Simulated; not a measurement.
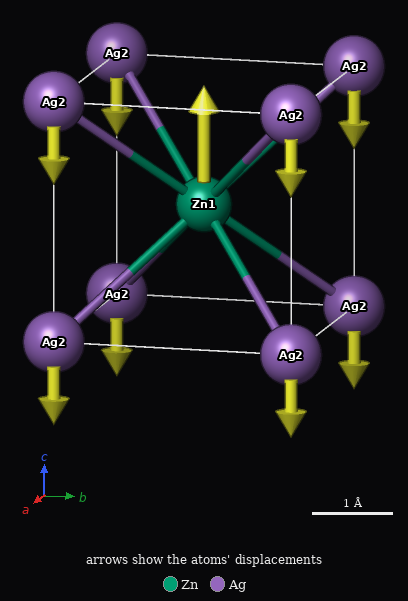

The lowest optical mode of solid ZnAg, space group Pm-3m (No. 221), at the zone centre. The yellow arrows give the relative displacements of the atoms. Style: ball-and-stick. Shown: the cell of the calculation, slightly off an axis.

Theory: DFT LDA, scalar-relativistic, plane waves, PAW. Set-up: plane-wave cutoff 420 eV; k-point mesh 14 × 14 × 14; occupations fermi dirac; smearing width 0.15 eV; no spin polarisation.

The frequencies depend somewhat on the k-mesh and the smearing.

> Is the structure stable against all modes at this point?

Yes: this softest mode has a real frequency, and so have all others here. That speaks for this wave vector alone: the rest of the zone isn't judged here. This is the T₁u mode (triply degenerate; one member of the set is drawn) at 169 cm⁻¹, the only optical level, infrared-active by symmetry. The Zn sublattice moves against the Ag sublattice, along c; the kinetic energy is shared as Zn 62 %, Ag 38 %. In this calculation the crystal has no gap, so free carriers would screen its infrared response.

A run of the LDA phonon calculation behind this needed 53 s of wall time on one thread of Arm Neoverse V1, with a peak memory of 0.75 GiB. Launch command: `dft run input.yaml --threads 1 --pin off --max-ram 3072MiB --backend cpu --events-out ev --progress --plain --runs-dir out`. The host was shared with other jobs. The program was a development build.
